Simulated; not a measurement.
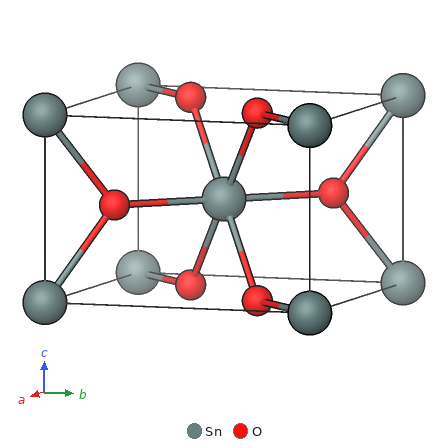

System: SnO₂, space group P4_2/mnm (No. 136). The picture shows the cell.

The given structure:
```
CELL_PARAMETERS angstrom
4.76022 0.00000 0.00000
0.00000 4.76022 0.00000
0.00000 0.00000 3.20057
ATOMIC_POSITIONS crystal
Sn 0.00000 0.00000 0.00000
Sn 0.50000 0.50000 0.50000
O 0.30589 0.30589 0.00000
O 0.19411 0.80589 0.50000
O 0.69411 0.69411 0.00000
O 0.80589 0.19411 0.50000
```

Calculation: one atom of a crystal moved along a line, all else fixed, by plane-wave density functional theory with PAW datasets, free energies less that of the undisturbed cell; scalar-relativistic. Level: r2SCAN, no spin polarisation.

- wave cutoff: 500 eV
- k mesh: 6×6×8
- occupations: Gaussian
- smearing width: 0.05 eV
- k shift: (0, 0, 0) (mesh steps)
- start: relaxed
- moved atom: 1
- direction: (0, 0, −1) (Cartesian unit vector)

The points at displacement −0.075, −0.025, 0.05 and 0.1 follow from computed ones by symmetry.

Predict the energy change against displacement. The displacement takes the values −0.1000, −0.0750, −0.0500, −0.0250, 0.0000, 0.0250, 0.0500, 0.0750, 0.0875, 0.1000 Å.

The energy rises on both sides of the starting structure, which is therefore the lowest of these points. The energy change is 0.1000 eV/cell at displacement −0.1000 Å and 0.1000 eV/cell at 0.1000 Å; the lowest computed point is at displacement 0.0000 Å (0.0000 eV/cell), and no other minimum shows. The harmonic force constant k (E = k x²/2 near the start) is 19.8 eV/Å².

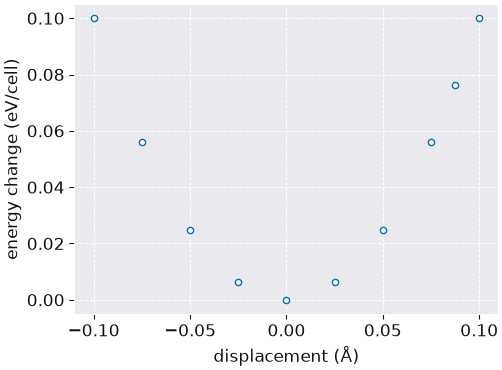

Time and hardware: 6 of the runs behind this (r2SCAN single point; inputs of 6 atoms) took 7.9 to 13 s of wall time each (median 12 s), on 1 to 2 threads of Arm Neoverse V2 or Intel Xeon 6975P-C (Granite Rapids). Launch command of the longest: `dft run input.yaml --threads 1 --pin off --max-ram 2560MiB --backend cpu --events-out ev --progress --plain --runs-dir out`. The hosts were shared, and the program was a development build.
